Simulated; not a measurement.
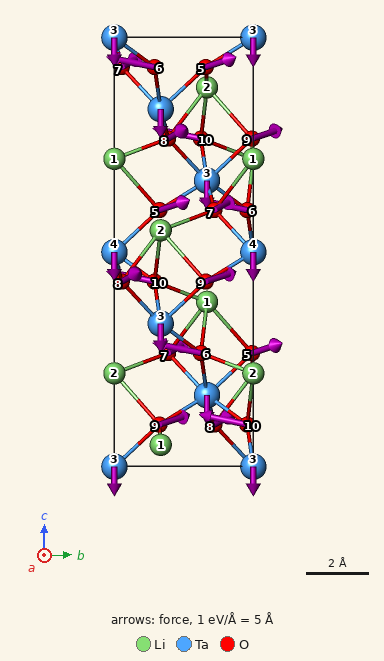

Starting geometry of solid LiTaO$_{3}$ (set up in R3c) with the computed forces as purple arrows. Style: ball-and-stick. Shown: the conventional cell (3 times the calculation's cell), along the a axis. Lengths and directions refer to the drawn axes.

Case: volume × 1.06, shape and atoms relaxed.

The calculation used DFT r2SCAN, scalar-relativistic, plane waves, PAW. Set-up: plane-wave cutoff 500 eV; k-point mesh 6 × 6 × 6; occupations gaussian; smearing width 0.02 eV; no spin polarisation; cell relaxed at fixed volume; force threshold 0.01 eV/Å; at most 30 steps.

> Is this structure relaxed? If not, where do the atoms go?

It isn't relaxed: the largest force vector, on O atoms, is 0.33 eV/Å. The final displacements follow the starting forces only in part (cosine between the two patterns 0.80). The largest moves relative to the cell, 0.037 Å, are those of O5, O6, O7, O8, O9 and O10. O7 goes roughly along +b. By element the largest moves are O 0.037 Å, Li 0.012 Å, Ta 0.003 Å. The drawn cell changes at constant volume: a = b 5.245 → 5.253 Å (+0.2 %), c 14.030 → 13.987 Å (−0.3 %). Among the contacts that change: Li1–O10 2.110 → 2.152 Å, Li1–O5 2.316 → 2.295 Å, Ta3–O5 1.932 → 1.914 Å. The space group stays R3c (No. 161). After 5 accepted moves (7 points after the start) the energy has fallen by 3.1 meV per atom. The largest force component goes from 0.32 to 0.0073 eV/Å. Pressure: −9.58 GPa at the start and −6.49 GPa at the end. The line search rejected the trial step at point 5 of the run, counted from 0. At 1 point the geometry stayed and the basis and grid were re-selected for the new cell (energy shift of less than 0.05 meV per atom at most each time).

The r2SCAN fixed-volume relaxation behind this (10 atoms in its input) took 99 s on 2 threads of Intel Xeon Platinum 8223CL (Skylake/Cascade Lake), with a peak memory of 0.86 GiB. The command was `dft run input.yaml --threads 2 --pin off --max-ram 5120MiB --backend cpu --events-out ev --progress --plain --runs-dir out`. The host was shared with other jobs. The program was a development build.
